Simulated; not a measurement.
Consider LiCl.

Space group P6_3mc. The cell comes from a database of computed structures, not from a measurement.

```yaml
crystal:
  lattice:
    - [3.92488, 0.00000, 0.00000]
    - [-1.96244, 3.39905, 0.00000]
    - [0.00000, 0.00000, 6.35716]
  atoms:
    - { symbol: Li, position: [0.66667, 0.33333, 0.87602] }
    - { symbol: Li, position: [0.33333, 0.66667, 0.37602] }
    - { symbol: Cl, position: [0.66667, 0.33333, 0.49898] }
    - { symbol: Cl, position: [0.33333, 0.66667, 0.99898] }
```

Theory: DFT PBE, scalar-relativistic, plane waves, PAW.

What makes up the frontier states of this crystal?

Answer. It is gapped, with a Kohn–Sham gap of 5.9 eV on the k-point mesh.
The top of the valence band: Cl 3p (over 95 %) by Löwdin projection on a minimal orbital set; in space Cl over 95 % and Li little.
The bottom of the conduction band: Li 2s (75 %) and Cl 3s (20 %) by Löwdin projection on a minimal orbital set; in space Cl about 95 % and Li little. The two measures disagree here: the projection uses a minimal set of atomic orbitals, while the spatial cells share out diffuse density by volume.

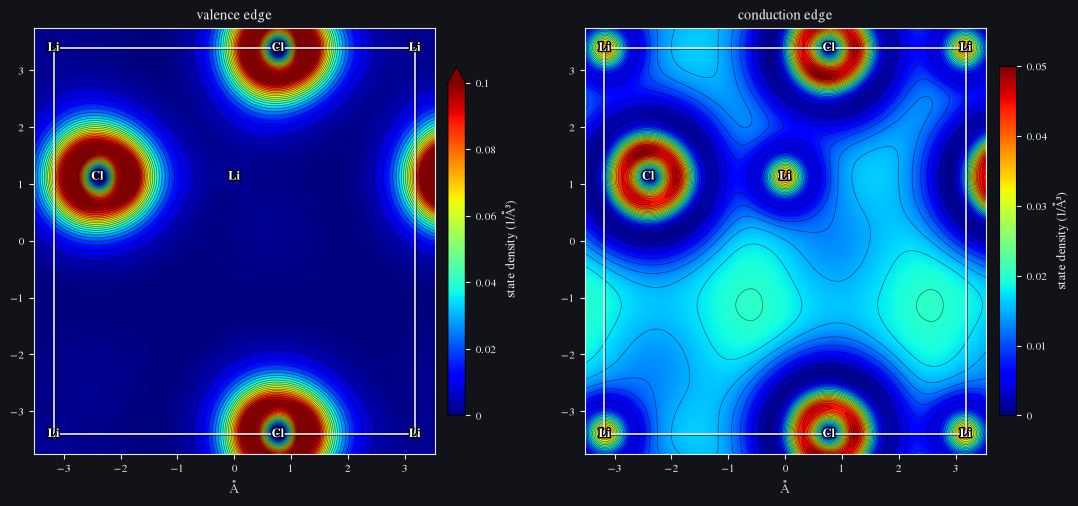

Computed densities of these states (windows −0.6 to 0.0 eV and +5.9 to +6.5 eV about the valence-band maximum) on the (110) plane of the conventional cell.

The plotted fields are those of the smooth pseudo-waves, so they aren't physical inside the PAW spheres.

Cost of the run: 7 s on 1 thread of Arm Neoverse V1, on a shared host, peak memory 0.35 GiB.
